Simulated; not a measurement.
**Geometry relaxation of ScGa15P16 (part 1 of 2)**

ScGa15P16 (defect cell, 32 atoms in the cell), computed with DFT PBEsol, scalar-relativistic, plane waves, PAW, no spin polarisation.

The structure derives from a Materials Project entry. It belongs to a series of runs on one base structure; here: Sc_Ga, charge +0, atoms relaxed at the host's cell.

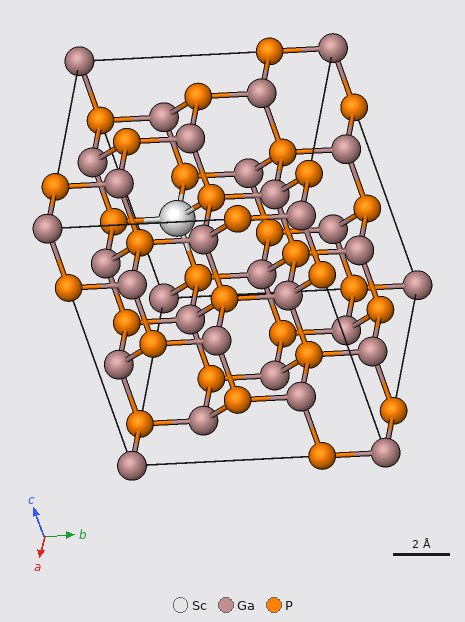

**Figure 1.** The structure as given in the input (ball-and-stick view of the cell of the calculation, seen at an oblique angle). Near neighbours in the crystal (not all of them lie inside the picture): Sc has 4 P at 2.35 Å; Ga has 4 P at 2.35 Å; P has 3 Ga at 2.35 Å and 1 Sc at 2.35 Å; P has 4 Ga at 2.35 Å.

## Key numbers

| quantity | value |
| --- | --- |
| outcome | converged |
| electrons treated | 286 |
| free energy | −70113.4031 eV |
| Fermi energy | 7.550 eV |
| gap on the k-point mesh | 2.00 eV |
| final volume | 643.41 Å³ |
| largest force (length of the vector) at the end | 0.017 eV/Å |
| hardware | 8 threads of Arm Neoverse V1, 112 GiB of memory available, shared host |
| wall time | 23 s (CPU time 2.9 min) |
| peak memory | 1.5 GiB |

## The input
```yaml
crystal:
  lattice:
    - [5.4384489087, -5.4384489087, 5.4384489087]
    - [-5.4384489087, 5.4384489087, 5.4384489087]
    - [-5.4384489087, -5.4384489087, -5.4384489087]
  atoms:
    - { symbol: Sc, position: [0.25, 0.25, 0.5] }
    - { symbol: Ga, position: [0.5, 0.25, 0.25] }
    - { symbol: Ga, position: [0.75, 0.25, 0.0] }
    - { symbol: Ga, position: [0.0, 0.5, 0.5] }
    - { symbol: Ga, position: [0.25, 0.5, 0.25] }
    - { symbol: Ga, position: [0.0, 0.25, 0.75] }
    - { symbol: Ga, position: [0.75, 0.75, 0.5] }
    - { symbol: Ga, position: [0.5, 0.5, 0.0] }
    - { symbol: Ga, position: [0.75, 0.5, 0.75] }
    - { symbol: Ga, position: [0.0, 0.75, 0.25] }
    - { symbol: Ga, position: [0.5, 0.0, 0.5] }
    - { symbol: Ga, position: [0.25, 0.75, 0.0] }
    - { symbol: Ga, position: [0.75, 0.0, 0.25] }
    - { symbol: Ga, position: [0.5, 0.75, 0.75] }
    - { symbol: Ga, position: [0.0, 0.0, 0.0] }
    - { symbol: Ga, position: [0.25, 0.0, 0.75] }
    - { symbol: P, position: [0.25, 0.0, 0.5] }
    - { symbol: P, position: [0.5, 0.0, 0.25] }
    - { symbol: P, position: [0.75, 0.0, 0.0] }
    - { symbol: P, position: [0.0, 0.25, 0.5] }
    - { symbol: P, position: [0.25, 0.25, 0.25] }
    - { symbol: P, position: [0.0, 0.0, 0.75] }
    - { symbol: P, position: [0.75, 0.5, 0.5] }
    - { symbol: P, position: [0.5, 0.25, 0.0] }
    - { symbol: P, position: [0.75, 0.25, 0.75] }
    - { symbol: P, position: [0.0, 0.5, 0.25] }
    - { symbol: P, position: [0.5, 0.75, 0.5] }
    - { symbol: P, position: [0.25, 0.5, 0.0] }
    - { symbol: P, position: [0.75, 0.75, 0.25] }
    - { symbol: P, position: [0.5, 0.5, 0.75] }
    - { symbol: P, position: [0.0, 0.75, 0.0] }
    - { symbol: P, position: [0.25, 0.75, 0.75] }
  host:
    lattice:
      - [0.0, 2.7192244544, 2.7192244544]
      - [2.7192244544, 0.0, 2.7192244544]
      - [2.7192244544, 2.7192244544, 0.0]
    atoms:
      - { symbol: Ga, position: [0.0, 0.0, 0.0] }
      - { symbol: P, position: [0.25, 0.25, 0.25] }
basis:
  ecutwfc: 420
  xc_grid: 2
kpoints:
  mp_grid: { grid: [2, 2, 2], shift: [0.5, 0.5, 0.5] }
hamiltonian:
  xc: pbesol
scf:
  occupations: { method: gaussian, width: 0.02 }
output:
  forces: true
  stress: false
  eigenvalues: true
  charged_corrections: { defect_position: [0.25, 0.25, 0.5] }
  write_density: true
  write_potential: true
  elf: true
  volumetric_format: npy
relax:
  adjacent_minimum: "off"
  f_tol: 0.03
  max_steps: 40
```

Run as:
```bash
dft run input.yaml --threads 8 --pin off --max-ram 16384MiB --backend cpu --events-out ev --progress --plain --runs-dir out
```

## The program's output
```
Engine: dft, aarch64-unknown-linux-gnu
Pseudopotentials: kind: paw
Pseudopotential: Sc, paw, valence charge 11, recommended cutoff 420 eV (normal), Sc.paw
Pseudopotential: Ga, paw, valence charge 13, recommended cutoff 420 eV (normal), Ga.paw
Pseudopotential: P, paw, valence charge 5, recommended cutoff 420 eV (normal), P.paw
Functional definition: PBEsol
  exchange = pbesol_x
  correlation = pbesol_c
Crystal: 32 atoms, lattice volume = 643.406 Å³
Basis set: ecut = 420 eV, 12623 PW (Γ), exchange–correlation on 128×128×128 points (8 copies of the dense FFT grid, shifted against one another)
Bands: 175, of which v1, the nominal top of the filled ones, is band 143 counted from 1 (142 counted from 0)
Symmetry: 24 space group operations
Space group: I-43m (ITA 217), of the structure as read, at distance tolerance 8.6e-5 Å
k-points: 2 of 8 (time reversal used)
Non-local potential: Sc, projectors of the file, l = 0: 3, l = 1: 2, l = 2: 3, l = 3: 1
Non-local potential: Ga, projectors of the file, l = 0: 2, l = 1: 2, l = 2: 3, l = 3: 1
Non-local potential: P, projectors of the file, l = 0: 2, l = 1: 2, l = 2: 2
PAW form: soft (Blöchl's): semilocal exchange-correlation on the pseudo side does not see the compensation charge
PAW frozen core: Sc, regenerated for the run's functional, and the local potential with it (the file was generated under x = pbe(κ = 0.804, μ = 0.2195149727645171), c = pbe(β = 0.06672455060314922))
PAW frozen core: Ga, regenerated for the run's functional, and the local potential with it (the file was generated under x = pbe(κ = 0.804, μ = 0.2195149727645171), c = pbe(β = 0.06672455060314922))
PAW frozen core: P, regenerated for the run's functional, and the local potential with it (the file was generated under x = pbe(κ = 0.804, μ = 0.2195149727645171), c = pbe(β = 0.06672455060314922))
PAW one-centre angular grid: Sc, 590 points (default); XC on 64 Gauss nodes
PAW one-centre angular grid: Ga, 590 points (default); XC on 64 Gauss nodes
PAW one-centre angular grid: P, 110 points (default); XC on 64 Gauss nodes
Initial density: superposition of atomic densities (neutral atoms: chi_scale 0, normalization atom), corrected by the library's trained network
Initial wavefunctions: pseudopotential atomic-orbital guess
Functional: x = pbesol(κ = 0.804, μ = 0.12345679012345678), c = pbesol(β = 0.046)
SCF iter   1: F=—  HF=-70112.964943 eV  |F-HF|=—  |Δ(HF+E_count)|=         —  Δρ=4.85e-3  dr2=2.37e-1  ethr=1.77e-3  ⟨swp⟩=8.0  Hψ=1678  notcnv=0  defer=4
preconditioner: auto → Resta (q_TF=auto, 2.383 Å⁻¹)  ε∞=4.3  [insulator: Δε(μ)=2.010 eV  Ē_g=13.505 eV  σ=0.020 eV  W_gap=1.00  n_scr=140 (ndim 8)  ℏωp=24.4 eV  f_vac=0.009  D(μ)=0.00/eV (n_scr^D=0)  ε∞_Penn≈4.3]
SCF iter   2: F=—  HF=-70112.904751 eV  |F-HF|=—  |Δ(HF+E_count)|=   6.02e-2  Δρ=2.42e-3  dr2=7.32e-2  ethr=8.30e-5  ⟨swp⟩=2.0  Hψ=493  notcnv=0  defer=49
SCF iter   3: F=—  HF=-70112.891760 eV  |F-HF|=—  |Δ(HF+E_count)|=   1.30e-2  Δρ=9.91e-4  dr2=5.09e-3  ethr=2.56e-5  ⟨swp⟩=3.0  Hψ=566  notcnv=0  defer=49
SCF iter   4: F=—  HF=-70112.887850 eV  |F-HF|=—  |Δ(HF+E_count)|=   3.91e-3  Δρ=3.15e-4  dr2=7.83e-4  ethr=1.78e-6  ⟨swp⟩=2.0  Hψ=629  notcnv=0  defer=49
SCF iter   5: F=—  HF=-70112.888261 eV  |F-HF|=—  |Δ(HF+E_count)|=   4.12e-4  Δρ=8.20e-5  dr2=5.50e-5  ethr=2.74e-7  ⟨swp⟩=2.0  Hψ=429  notcnv=0  defer=49
SCF iter   6: F=-70112.888306 eV  HF=-70112.888305 eV  |F-HF|=1.41e-6  |Δ(HF+E_count)|=   4.36e-5  Δρ=1.42e-5  dr2=1.24e-6  ethr=7.87e-9  ⟨swp⟩=20.5  Hψ=3638  notcnv=0
SCF 1 converged in 6 iterations: F = -70112.888306 eV  dr2 = 1.24e-6
  greatest PAW one-centre occupation: 0.998 electrons in one spin orbital (limit 2), on the Sc atom at site 0 (counted from 0), in its partial waves of l = 0
relax step   1: F+E_penalty+E_count = -70112.88830629 eV  Δ(F+E_penalty+E_count) = +0.000e0 eV  max|allowed force component| = 1.070e0 eV/Å  Δτ_max = 0.0000 Å  (6 SCF iters, dr2 threshold 2.25e-5 eV, accepted)
Initial density: handed on by an earlier stage of this run
Initial wavefunctions: those handed on with the density
iter 1 solved again at ethr=2.87e-4 eV; its pass at ethr=3.10e-3 eV (dr2=8.22e-1 eV) is discarded
SCF iter   1: F=—  HF=-70113.549666 eV  |F-HF|=—  |Δ(HF+E_count)|=         —  Δρ=7.03e-3  dr2=8.31e-1  ethr=2.87e-4  ⟨swp⟩=1.5  Hψ=1077  notcnv=0  defer=53
preconditioner: auto → Resta (q_TF=auto, 2.383 Å⁻¹)  ε∞=4.2  [insulator: Δε(μ)=2.063 eV  Ē_g=13.560 eV  σ=0.020 eV  W_gap=1.00  n_scr=140 (ndim 8)  ℏωp=24.4 eV  f_vac=0.002  D(μ)=0.00/eV (n_scr^D=0)  ε∞_Penn≈4.2]
SCF iter   2: F=—  HF=-70113.426719 eV  |F-HF|=—  |Δ(HF+E_count)|=   1.23e-1  Δρ=3.29e-3  dr2=1.65e-1  ethr=2.87e-4  ⟨swp⟩=3.5  Hψ=388  notcnv=0  defer=53
SCF iter   3: F=—  HF=-70113.397952 eV  |F-HF|=—  |Δ(HF+E_count)|=   2.88e-2  Δρ=4.71e-4  dr2=1.25e-3  ethr=5.78e-5  ⟨swp⟩=4.5  Hψ=537  notcnv=0  defer=53
SCF iter   4: F=—  HF=-70113.398069 eV  |F-HF|=—  |Δ(HF+E_count)|=   1.16e-4  Δρ=1.99e-4  dr2=2.28e-4  ethr=4.38e-7  ⟨swp⟩=2.0  Hψ=674  notcnv=0  defer=53
SCF iter   5: F=—  HF=-70113.397923 eV  |F-HF|=—  |Δ(HF+E_count)|=   1.46e-4  Δρ=6.34e-5  dr2=3.87e-5  ethr=7.96e-8  ⟨swp⟩=2.0  Hψ=575  notcnv=0  defer=53
SCF iter   6: F=-70113.397920 eV  HF=-70113.397919 eV  |F-HF|=7.49e-7  |Δ(HF+E_count)|=   3.52e-6  Δρ=2.13e-5  dr2=3.61e-6  ethr=1.35e-8  ⟨swp⟩=22.5  Hψ=3601  notcnv=0
SCF 2 converged in 6 iterations: F = -70113.397920 eV  dr2 = 3.61e-6
relax step   2: F+E_penalty+E_count = -70113.39792018 eV  Δ(F+E_penalty+E_count) = -5.096e-1 eV  max|allowed force component| = 7.913e-2 eV/Å  Δτ_max = 0.1307 Å  (6 SCF iters, dr2 threshold 7.15e-5 eV, accepted)
SCF iter   1: F=—  HF=-70113.403869 eV  |F-HF|=—  |Δ(HF+E_count)|=         —  Δρ=5.67e-4  dr2=6.39e-3  ethr=2.40e-5  ⟨swp⟩=3.5  Hψ=572  notcnv=0  defer=53
preconditioner: auto → Resta (q_TF=auto, 2.383 Å⁻¹)  ε∞=4.3  [insulator: Δε(μ)=2.011 eV  Ē_g=13.488 eV  σ=0.020 eV  W_gap=1.00  n_scr=140 (ndim 8)  ℏωp=24.4 eV  f_vac=0.002  D(μ)=0.00/eV (n_scr^D=0)  ε∞_Penn≈4.3]
SCF iter   2: F=—  HF=-70113.403110 eV  |F-HF|=—  |Δ(HF+E_count)|=   7.59e-4  Δρ=2.78e-4  dr2=1.41e-3  ethr=2.23e-6  ⟨swp⟩=1.5  Hψ=419  notcnv=0  defer=53
SCF iter   3: F=—  HF=-70113.402874 eV  |F-HF|=—  |Δ(HF+E_count)|=   2.36e-4  Δρ=3.90e-5  dr2=1.40e-5  ethr=4.93e-7  ⟨swp⟩=2.5  Hψ=381  notcnv=0  defer=53
SCF iter   4: F=—  HF=-70113.403113 eV  |F-HF|=—  |Δ(HF+E_count)|=   2.39e-4  Δρ=1.71e-5  dr2=1.96e-6  ethr=4.90e-9  ⟨swp⟩=3.0  Hψ=608  notcnv=0  defer=53
SCF iter   5: F=—  HF=-70113.403112 eV  |F-HF|=—  |Δ(HF+E_count)|=   1.05e-6  Δρ=6.55e-6  dr2=3.42e-7  ethr=6.85e-10  ⟨swp⟩=2.0  Hψ=575  notcnv=0  defer=53
SCF iter   6: F=-70113.403112 eV  HF=-70113.403112 eV  |F-HF|=7.76e-9  |Δ(HF+E_count)|=   2.62e-8  Δρ=1.86e-6  dr2=4.27e-8  ethr=3.50e-11  ⟨swp⟩=18.5  Hψ=2785  notcnv=0
SCF 3 converged in 6 iterations: F = -70113.403112 eV  dr2 = 4.27e-8
relax step   3: F+E_penalty+E_count = -70113.40311183 eV  Δ(F+E_penalty+E_count) = -5.192e-3 eV  max|allowed force component| = 1.011e-2 eV/Å  Δτ_max = 0.0111 Å  (6 SCF iters, accepted)
```

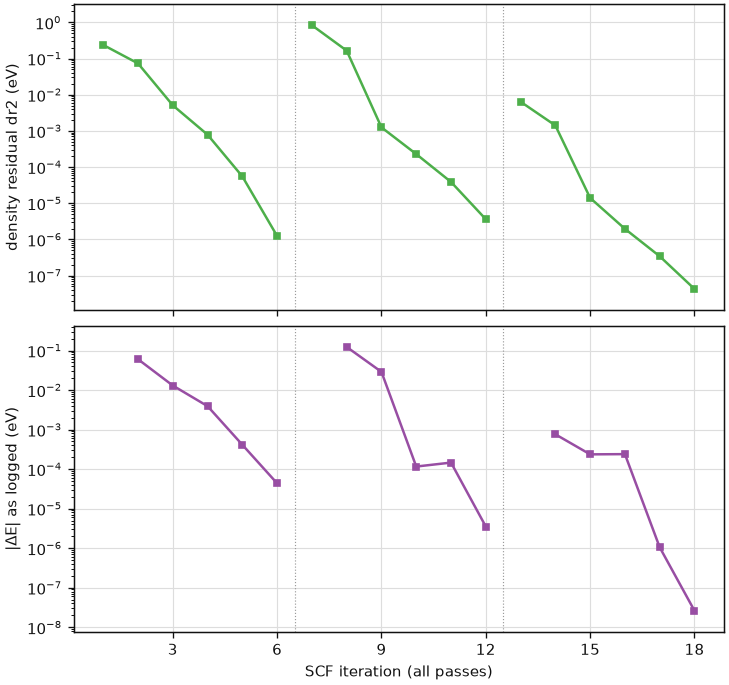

**Figure 2.** Convergence of the self-consistent field: density residual dr2 and size of the energy change against the SCF iteration. The dotted lines part the SCF passes of the relaxation: geometry steps, rejected trials and re-solves on a re-selected basis. The passes take 6, 6 and 6 iterations.

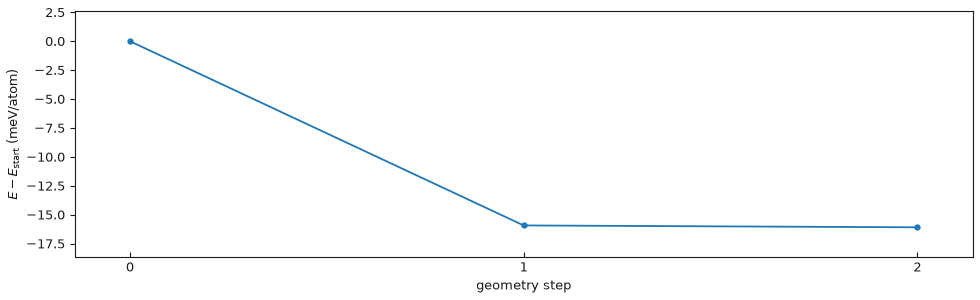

**Figure 3.** Progress of the relaxation, step by step (the first geometry is step 0 here and step 1 in the log).

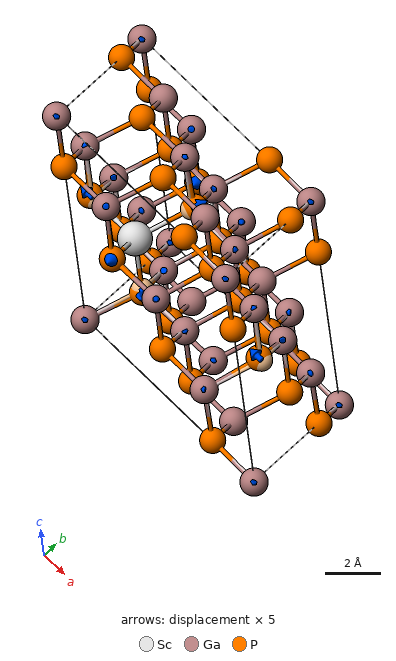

**Figure 4.** Start (faint) and end (solid) with the displacements as blue arrows, magnified 5 times (ball-and-stick view of the cell of the calculation, seen slightly off an axis). The largest moves, 0.14 Å, are those of P17, P20, P21 and P30. By element the largest moves are P 0.14 Å, Ga 0.04 Å. Sc stays in place. The lattice vectors keep their values. Among the contacts that change: Sc1–P17 2.355 → 2.497 Å, Ga10–P17 2.355 → 2.341 Å. Among the angles that change: P19–Ga14–P30 109.5° → 106.5°, Sc1–P17–Ga10 109.5° → 106.8°, Ga10–P17–Ga11 109.5° → 112.0°. After 2 geometry steps the energy has fallen by 16.1 meV per atom. The largest force component goes from 1.1 to 0.01 eV/Å. (Atoms are counted from 1 in the order of the input.)

```
SCF converged after 6 iterations
Free energy (F): -70113.403112 eV
Harris-Foulkes:  -70113.403112 eV  (|F-HF|=7.76e-9)
Internal energy: -70113.403112 eV  (E = F + TS)
E sigma→0 (E₀):  -70113.403112 eV
Fermi energy:    7.549828 eV
--- Per-component energies (eV) ---
  E_band       = -1041.966851
  E_kinetic    = 3134.088843
  E_local      = -34065.319618  (includes V_loc(G=0)·N_el)
  E_nonlocal   = 7021.027666
  E_hartree    = 15627.257604
  E_xc         = -2114.692903
  E_vxc        = -1981.186820  (∫ρ·V_xc dr)
  E_paw        = -39040.384654  (= ΣΔE_a)
  E_vpaw       = -6405.097535  (= ΣTr[D̂ρ^β])
  E_aug_tail   = -0.001570  (compensation charges beyond the density's cutoff)
  E_ewald      = -20689.189710
  E_core_change = 13.811229  (= ΣΔE_core)
  E_smearing   = -0.000000  (= −TS)
  E_closure    = 0.000000  (closes the sum)
  Σ components = -70113.403112   (vs F -70113.403112, Δ=0.00e0)
--- Forces (eV/Å), atoms counted from 1 ---
  atom   1  Sc    -0.00000000    -0.00000000    -0.00000000
  atom   2  Ga    -0.01010656     0.00826218    -0.01010656
  atom   3  Ga     0.00000000    -0.00000000    -0.00000000
  atom   4  Ga     0.01010656    -0.01010656    -0.00826218
  atom   5  Ga     0.00826218    -0.01010656    -0.01010656
  atom   6  Ga     0.01010656     0.00826218     0.01010656
  atom   7  Ga     0.00000000     0.00000000    -0.00000000
  atom   8  Ga     0.01010656     0.01010656     0.00826218
  atom   9  Ga    -0.00826218     0.01010656    -0.01010656
  atom  10  Ga    -0.01010656    -0.00826218     0.01010656
  atom  11  Ga    -0.01010656     0.01010656    -0.00826218
  atom  12  Ga     0.00000000    -0.00000000     0.00000000
  atom  13  Ga    -0.00826218    -0.01010656     0.01010656
  atom  14  Ga     0.01010656    -0.00826218    -0.01010656
  atom  15  Ga    -0.01010656    -0.01010656     0.00826218
  atom  16  Ga     0.00826218     0.01010656     0.01010656
  atom  17  P      0.00350534    -0.00350534    -0.00350534
  atom  18  P      0.00550388     0.00726444    -0.00726444
  atom  19  P     -0.00726444     0.00550388     0.00726444
  atom  20  P     -0.00350534     0.00350534    -0.00350534
  atom  21  P      0.00350534     0.00350534     0.00350534
  atom  22  P      0.00726444     0.00726444    -0.00550388
  atom  23  P     -0.00726444     0.00726444     0.00550388
  atom  24  P      0.00726444    -0.00550388     0.00726444
  atom  25  P     -0.00726444    -0.00550388    -0.00726444
  atom  26  P      0.00726444     0.00550388    -0.00726444
  atom  27  P      0.00726444    -0.00726444     0.00550388
  atom  28  P     -0.00550388     0.00726444     0.00726444
  atom  29  P     -0.00726444    -0.00726444    -0.00550388
  atom  30  P     -0.00350534    -0.00350534     0.00350534
  atom  31  P      0.00550388    -0.00726444     0.00726444
  atom  32  P     -0.00550388    -0.00726444    -0.00726444
  max |Σ_I F_I| component: 9.54e-18 eV/Å
--- Band table (eV) ---
```
